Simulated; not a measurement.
**AlH3O3: relaxation**

Aim: for AlH3O3, relax the crystal.

Computed with an electronic-structure code (DFT PBE+D3(BJ), scalar-relativistic, plane waves, PAW, unless a step's input says otherwise).

### 1 The structure to begin with

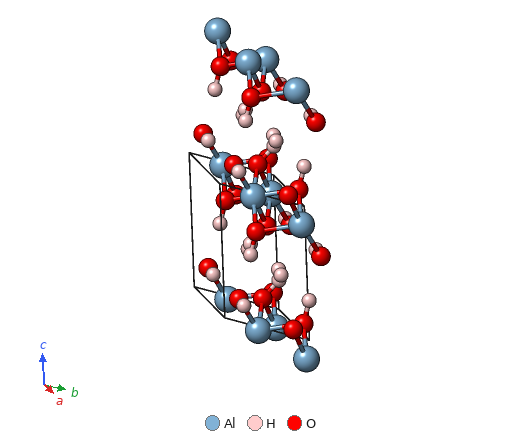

The starting structure, seen slightly off an axis (aluminium light blue, hydrogen pink, oxygen red). 2×1×2 cells are drawn.

Coordinates:

```xyz
14
Lattice="5.0396 0.0000 0.0000 -2.4699 4.4552 0.0000 -0.8287 -2.1444 4.8415" Properties=species:S:1:pos:R:3 pbc="T T T"
Al    0.0377    1.4834    0.0104
Al    1.7034    0.8275    4.8310
H     0.0347    2.3609    3.8625
H    -1.4465    1.9384    1.9697
H     1.7063   -0.0501    0.9790
H     3.1875    0.3725    2.8718
H     1.0653    2.5958    2.0048
H     0.6757   -0.2849    2.8366
O     0.7271   -0.0207    1.0175
O    -1.7340    0.6547    3.7961
O     3.4750    1.6561    1.0454
O     0.7831   -0.4942    3.7979
O     1.0139    2.3316    3.8239
O     0.9579    2.8050    1.0436
```

Source of the structure: the Materials Project (structure only).

### 2 A first look at the start

The input, input.yaml:

```yaml
crystal:
  lattice:
    - [5.039579, 0.0, 0.0]
    - [-2.4699, 4.455216, 0.0]
    - [-0.828666, -2.144366, 4.841484]
  atoms:
    - { symbol: Al, position: [0.171516, 0.333993, 0.002158] }
    - { symbol: Al, position: [0.828484, 0.666007, 0.997842] }
    - { symbol: H, position: [0.585985, 0.913914, 0.797798] }
    - { symbol: H, position: [0.089078, 0.630902, 0.40684] }
    - { symbol: H, position: [0.414015, 0.086086, 0.202202] }
    - { symbol: H, position: [0.910922, 0.369098, 0.59316] }
    - { symbol: H, position: [0.662714, 0.781952, 0.414095] }
    - { symbol: H, position: [0.337286, 0.218048, 0.585905] }
    - { symbol: O, position: [0.226145, 0.096509, 0.210173] }
    - { symbol: O, position: [0.041832, 0.524347, 0.78408] }
    - { symbol: O, position: [0.958168, 0.475653, 0.21592] }
    - { symbol: O, position: [0.415062, 0.266648, 0.784445] }
    - { symbol: O, position: [0.773855, 0.903491, 0.789827] }
    - { symbol: O, position: [0.584938, 0.733352, 0.215555] }
basis:
  ecutwfc: 420
kpoints:
  mp_grid: { grid: [4, 4, 4] }
hamiltonian:
  xc: pbe
  dispersion: d3bj
scf:
  occupations: { method: gaussian, width: 0.1 }
output:
  forces: true
  stress: true
  eigenvalues: true
```

Started as:

```bash
> dft run input.yaml --threads 2 --pin off --max-ram 5120MiB --backend cpu --events-out ev --progress --plain --runs-dir out
```

Standard output:

```text
Warning: RAYON_NUM_THREADS=2 ignored (pool sized by the plan → 2); use --threads N
Engine: dft, x86_64-unknown-linux-gnu
Pseudopotentials: kind: paw
Pseudopotential: Al, paw, valence charge 3, recommended cutoff 420 eV (normal), Al.paw
Pseudopotential: H, paw, valence charge 1, recommended cutoff 420 eV (normal), H.paw
Pseudopotential: O, paw, valence charge 6, recommended cutoff 420 eV (normal), O.paw
Functional definition: PBE
  parameter kappa = 0.804
  parameter beta = 0.06672455060314922
  exchange = pbe_x(kappa = kappa, mu = beta*pi^2/3)
  correlation = pbe_c(beta = beta)
Crystal: 14 atoms, lattice volume = 108.703 Å³
Basis set: ecut = 420 eV, 2135 PW (Γ), exchange–correlation on 72×72×72 points (8 copies of the dense FFT grid, shifted against one another)
Bands: 38, of which v1, the nominal top of the filled ones, is band 24 counted from 1 (23 counted from 0)
Symmetry: 2 space group operations
Space group: P-1 (ITA 2), of the structure as read, at distance tolerance 4.8e-5 Å
k-points: 36 of 64
Non-local potential: Al, projectors of the file, l = 0: 2, l = 1: 2, l = 2: 1
Non-local potential: H, projectors of the file, l = 0: 2, l = 1: 1
Non-local potential: O, projectors of the file, l = 0: 2, l = 1: 2, l = 2: 1
PAW form: soft (Blöchl's): semilocal exchange-correlation on the pseudo side does not see the compensation charge
PAW one-centre angular grid: Al, 110 points (default); XC on 64 Gauss nodes
PAW one-centre angular grid: H, 110 points (default); XC on 64 Gauss nodes
PAW one-centre angular grid: O, 110 points (default); XC on 64 Gauss nodes
Initial density: superposition of atomic densities (neutral atoms: chi_scale 0, normalization atom), corrected by the library's trained network
Initial wavefunctions: pseudopotential atomic-orbital guess
Functional: x = pbe(κ = 0.804, μ = 0.2195149727645171), c = pbe(β = 0.06672455060314922)
SCF iter   1: F=—  HF=-4585.571685 eV  |F-HF|=—  |Δ(HF+E_count)|=         —  Δρ=1.98e-3  dr2=1.81e-3  ethr=1.77e-3  ⟨swp⟩=5.9  Hψ=6432  notcnv=0  defer=62
preconditioner: auto → Resta (q_TF=auto, 2.381 Å⁻¹)  ε∞=2.9  [insulator: Δε(μ)=4.935 eV  Ē_g=18.015 eV  σ=0.100 eV  W_gap=1.00  n_scr=18 (ndim 8)  ℏωp=24.7 eV  f_vac=0.030  D(μ)=0.00/eV (n_scr^D=0)  ε∞_Penn≈2.9]
SCF iter   2: F=—  HF=-4585.570818 eV  |F-HF|=—  |Δ(HF+E_count)|=   8.67e-4  Δρ=1.01e-3  dr2=4.29e-4  ethr=3.77e-6  ⟨swp⟩=2.1  Hψ=2522  notcnv=0  defer=81
SCF iter   3: F=—  HF=-4585.569819 eV  |F-HF|=—  |Δ(HF+E_count)|=   9.99e-4  Δρ=3.75e-4  dr2=1.04e-4  ethr=8.93e-7  ⟨swp⟩=2.0  Hψ=1722  notcnv=0  defer=6
automatic band count: iteration 3 solves 33 bands in place of 38: the levels show a gap, and the empty bands left out lie too high to hold charge; the band table lists the bands solved (type scf.n_extra_bands for more)
SCF iter   4: F=—  HF=-4585.569792 eV  |F-HF|=—  |Δ(HF+E_count)|=   2.70e-5  Δρ=7.81e-5  dr2=4.70e-6  ethr=2.17e-7  ⟨swp⟩=2.0  Hψ=1854  notcnv=0  defer=6
SCF iter   5: F=—  HF=-4585.569802 eV  |F-HF|=—  |Δ(HF+E_count)|=   9.52e-6  Δρ=2.85e-5  dr2=7.27e-7  ethr=9.78e-9  ⟨swp⟩=2.0  Hψ=1720  notcnv=0  defer=6
SCF iter   6: F=—  HF=-4585.569802 eV  |F-HF|=—  |Δ(HF+E_count)|=   4.45e-7  Δρ=1.68e-5  dr2=2.32e-7  ethr=1.51e-9  ⟨swp⟩=2.1  Hψ=1912  notcnv=0  defer=6
SCF iter   7: F=-4585.569802 eV  HF=-4585.569802 eV  |F-HF|=9.32e-9  |Δ(HF+E_count)|=   3.46e-8  Δρ=3.74e-6  dr2=9.13e-9  ethr=2.08e-10  ⟨swp⟩=9.6  Hψ=5310  notcnv=0
SCF 1 converged in 7 iterations: F = -4585.569802 eV  dr2 = 9.13e-9
SCF converged after 7 iterations
Free energy (F): -4585.569802 eV
Harris-Foulkes:  -4585.569802 eV  (|F-HF|=9.32e-9)
Internal energy: -4585.569802 eV  (E = F + TS)
E sigma→0 (E₀):  -4585.569802 eV
Fermi energy:    4.964336 eV
--- Per-component energies (eV) ---
  E_band       = -202.142046
  E_kinetic    = 1197.450021
  E_local      = -2681.163444  (includes V_loc(G=0)·N_el)
  E_nonlocal   = 316.533932
  E_hartree    = 945.499325
  E_xc         = -578.812448
  E_vxc        = -696.162453  (∫ρ·V_xc dr)
  E_paw        = -1889.958387  (= ΣΔE_a)
  E_vpaw       = -229.808026  (= ΣTr[D̂ρ^β])
  E_aug_tail   = 0.007761  (compensation charges beyond the density's cutoff)
  E_ewald      = -1893.720435
  E_disp       = -1.406126  (pairwise vdW)
  E_smearing   = -0.000000  (= −TS)
  E_closure    = 0.000000  (closes the sum)
  Σ components = -4585.569802   (vs F -4585.569802, Δ=0.00e0)
--- Forces (eV/Å), atoms counted from 1 ---
  atom   1  Al     0.00627850     0.00099534     0.00387894
  atom   2  Al    -0.00627850    -0.00099534    -0.00387894
  atom   3  H      0.10683256     0.00471325     0.00955876
  atom   4  H      0.00177798    -0.02085876    -0.10136113
  atom   5  H     -0.10683256    -0.00471325    -0.00955876
  atom   6  H     -0.00177798     0.02085876     0.10136113
  atom   7  H      0.00152931     0.02241223    -0.10078131
  atom   8  H     -0.00152931    -0.02241223     0.10078131
  atom   9  O      0.10048611     0.00799801     0.01410882
  atom  10  O     -0.02293605    -0.02820762    -0.13133435
  atom  11  O      0.02293605     0.02820762     0.13133435
  atom  12  O     -0.01546011    -0.01204404    -0.11134011
  atom  13  O     -0.10048611    -0.00799801    -0.01410882
  atom  14  O      0.01546011     0.01204404     0.11134011
  max |Σ_I F_I| component: 5.20e-18 eV/Å
--- Stress (GPa, compression-positive) ---
       -2.119499       0.049772      -0.134586
        0.049775      -1.823475      -0.142525
       -0.134586      -0.142525      -2.665470
  P = ⅓ Tr σ = -2.2028 GPa (-22.028 kbar)
--- Band table (eV; the first three rows and the last of 36) ---
  k-point 0: bands = ["-16.5464", "-15.2887", "-15.1680", "-14.9813", "-14.8563", "-14.6012", "-4.8507", "-3.5978", "-3.3471", "-2.7186", "-2.5926", "-2.2738", "-1.7929", "-0.7116", "-0.1761", "0.1606", "0.3867", "0.8210", "1.3672", "1.7092", "1.8781", "1.9968", "2.2102", "2.4844", "7.4334", "11.0013", "12.9126", "12.9360", "13.2992", "13.5505", "13.7495", "14.2753", "14.4242"]
  k-point 1: bands = ["-16.4079", "-15.3444", "-15.2237", "-15.1111", "-14.8264", "-14.5973", "-4.4161", "-3.5893", "-3.2620", "-2.7247", "-2.4673", "-2.3667", "-1.9312", "-0.6666", "-0.1335", "0.0902", "0.3494", "0.5493", "1.1326", "1.6625", "1.7787", "1.8922", "2.1951", "2.4323", "8.2069", "10.8749", "12.2420", "13.0215", "13.4814", "13.5496", "13.7761", "14.1608", "14.3331"]
  k-point 2: bands = ["-16.1939", "-15.5958", "-15.2360", "-15.0393", "-14.9657", "-14.5466", "-3.8182", "-3.6021", "-3.0861", "-2.8621", "-2.5119", "-2.2362", "-2.1746", "-0.5878", "-0.2290", "-0.0052", "0.3504", "0.3573", "0.7060", "1.6407", "1.7694", "1.8494", "2.1806", "2.4188", "9.3487", "10.1295", "12.1510", "13.0952", "13.3232", "13.5916", "13.6922", "14.0429", "14.5587"]
  k-point 35: bands = ["-15.6908", "-15.6149", "-15.2936", "-15.2617", "-15.1756", "-14.6565", "-3.6965", "-3.6364", "-3.5071", "-2.7065", "-2.6149", "-2.2270", "-1.3857", "-0.4988", "-0.2886", "0.0028", "0.4285", "1.0814", "1.0938", "1.2207", "1.4437", "1.4901", "1.8619", "2.2380", "10.1953", "11.1195", "11.5803", "12.1212", "12.1665", "12.8907", "13.5020", "14.7151", "14.9936"]
```

Run time: 2.1 s. Hardware: 2 threads of Intel Xeon 6975P-C (Granite Rapids), shared host; peak memory 0.47 GiB.

From the probe: pressure -2.2 GPa, largest force 0.14 eV/Å, gap on this mesh 4.94 eV. The gap decides the next run's mesh: 6×6×4 points and a smearing of 0.02 eV.

[end of part 1 of 2]
